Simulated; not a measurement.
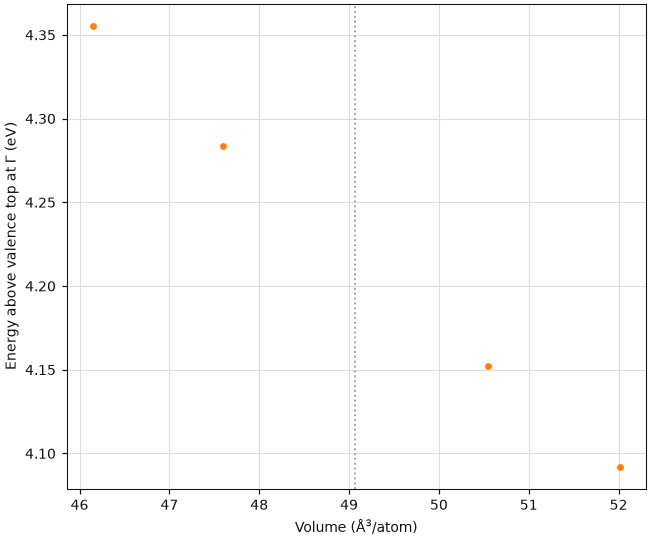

Lowest conduction level at Γ, counted from the valence-band top at Γ. One run is left out (dotted line).

System: rocksalt CsBr, space group Fm-3m, 2 atoms in the primitive cell. The cell is scaled uniformly. Level of theory: PBEsol, built-in PAW set, no spin polarisation, no spin-orbit coupling, 6×6×6 k mesh, 420 eV cutoff, Fermi-Dirac smearing of 0.02 eV.

```
       volume  Γ (eV)  pressure (GPa)
46.15 Å³/atom    4.36             0.1
47.60 Å³/atom    4.28            −0.3
50.54 Å³/atom    4.15            −0.8
52.01 Å³/atom    4.09            −1.0
```

Fill in the row for 49.07 Å³/atom.

A fit through the other points against the logarithm of the volume gives 4.22 eV at Γ (a straight line). The run itself gives 4.22 eV, within 0.01 eV of the estimate.

What is the deformation potential dE/d ln V?

A straight line against ln V has a slope of −2.2 eV at Γ.

The PAW data sets were made with another functional. Spin-orbit coupling is left out, which matters for Cs and Br. LDA, GGA and most meta-GGA functionals understate gaps. The usual form of CsBr is CsCl-type.

Run times: 5 timed runs behind this (inputs of 2 atoms) took 2.9 to 10 s of wall time each (median 3 s), on one thread (processor not recorded). The program was a development build.
